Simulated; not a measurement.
A periodic structure is given below.

```yaml
crystal:
  lattice:
    - [3.91193, 0.00000, 0.00000]
    - [-1.95596, 3.38783, 0.00000]
    - [0.00000, 0.00000, 4.99145]
  atoms:
    - { symbol: Si, position: [0.33333, 0.66667, 0.75000] }
    - { symbol: Si, position: [0.66667, 0.33333, 0.25000] }
    - { symbol: Ni, position: [0.00000, 0.00000, 0.00000] }
    - { symbol: Ni, position: [0.00000, 0.00000, 0.50000] }
    - { symbol: Ni, position: [0.33333, 0.66667, 0.25000] }
    - { symbol: Ni, position: [0.66667, 0.33333, 0.75000] }
```

Characterise the structure given above.

Answer. Composition: SiNi₂. Its lattice is primitive hexagonal, its space group P6_3/mmc (No. 194). It belongs to the family called Ni₂In type. With Z = 2, the cell contains 2 Si, 4 Ni. Around each Si lie eleven Ni at 2.26 to 2.58 Å. Ni takes two kinds of site: 2a with eight Ni and six Si (2.50 to 2.58 Å to Ni, 2.58 Å to Si); 2c with six Ni and five Si (2.58 Å to Ni, 2.26 to 2.50 Å to Si). The bonds build a three-dimensional framework.

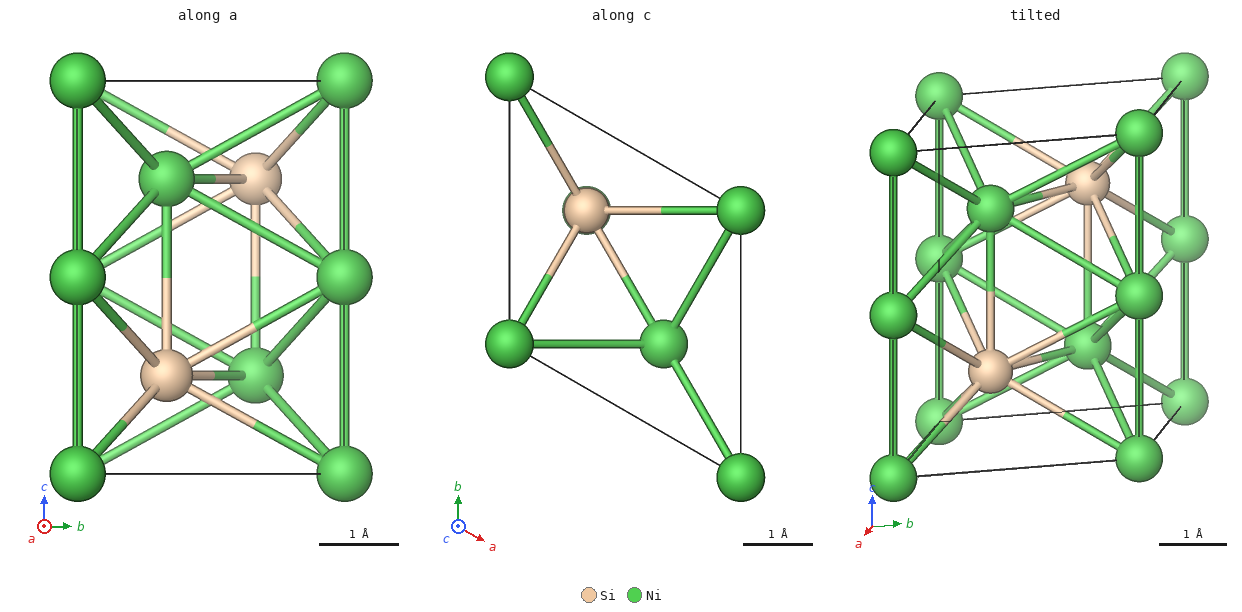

The crystal in a ball-and-stick representation, seen along the a axis, along the c axis and slightly off an axis. The wireframe shows the conventional unit cell. Colours: silicon light orange, nickel green.

The structure was taken from a structure as deposited in the Crystallography Open Database. Atoms and cell were optimised with DFT PBE, scalar-relativistic, plane waves, PAW.

Timing: the PBE cell relaxation behind this (6 atoms in its input) needed 2.2 min of wall time on one thread of Arm Neoverse N1, with a peak memory of 0.5 GiB. Command: `dft run input.yaml --threads 1 --pin off --max-ram 2560MiB --backend cpu --events-out ev --progress --plain --runs-dir out`. The host was shared, and the program was a development build.
